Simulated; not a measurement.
Start from this file.

```
Si O
1.0
    -4.83456    0.00000    0.02301
    -0.03945    0.00000   -8.76365
     0.00000   -8.07921    0.00000
Si O
8 16
Cartesian
  -2.9700 -4.5492 -7.3217
  -1.9293 -7.5696 -7.3243
  -4.3269 -7.5696 -2.9309
  -4.3398 -0.5096 -5.7870
  -0.5330 -4.5492 -2.9514
  -0.5459 -3.5300 -5.8074
  -1.9028 -0.5096 -1.4167
  -2.9434 -3.5300 -1.4141
  -4.1729 -4.4972 -6.2492
  -2.4499 -6.0594 -7.4338
  -4.8474 -6.0594 -3.0405
  -1.7584 -3.5810 -6.8691
  -3.1369 -0.4576 -6.8595
  -4.8599 -2.0198 -5.6749
  -1.3835 -0.0011 -8.7544
  -4.1560 -3.5810 -2.4757
  -3.7811 -0.0011 -4.3611
  -0.7167 -7.6206 -6.2626
  -3.1143 -7.6206 -1.8693
  -1.7358 -4.4972 -1.8789
  -1.0917 -4.0407 -4.3773
  -3.4892 -4.0407 0.0161
  -0.6999 -0.4576 -2.4892
  -2.4229 -2.0198 -1.3046
```

Before looking at a picture, describe the arrangement of atoms.

Answer. Formula: SiO2. Within 0.01 Å the space group is C222_1 (No. 20), base-centred orthorhombic. Cell content: 8 Si, 16 O, that is 8 formula units. About every Si there are four O in a tetrahedral arrangement at 1.60 to 1.62 Å. O is coordinated by two Si at 1.60 to 1.62 Å. The bonds build a three-dimensional framework.

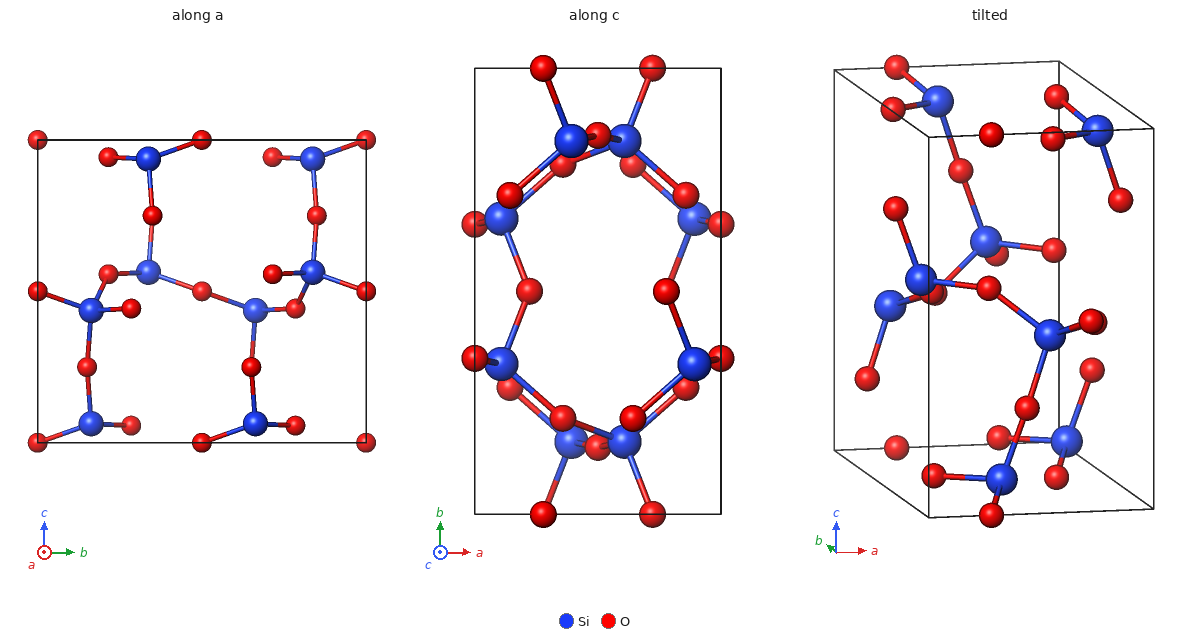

View along the a axis, along the c axis and slightly off an axis, drawn as a ball-and-stick model. Atoms at the boundary of the drawn cell (a repeat of the simulation cell) (the box) are drawn once for each face, edge or corner they touch. Colours: silicon blue, oxygen red.

Starting structure: a structure listed in the Materials Project. What is shown is the relaxed result from DFT, r2SCAN+rVV10, plane waves, PAW.

The r2SCAN+rVV10 relaxation behind this (12 atoms in its input) needed 18 s (wall time) on one NVIDIA H100 GPU, with 2 threads of AMD EPYC 7R13 (Zen 3). The host was shared with other jobs. The program was a development build.
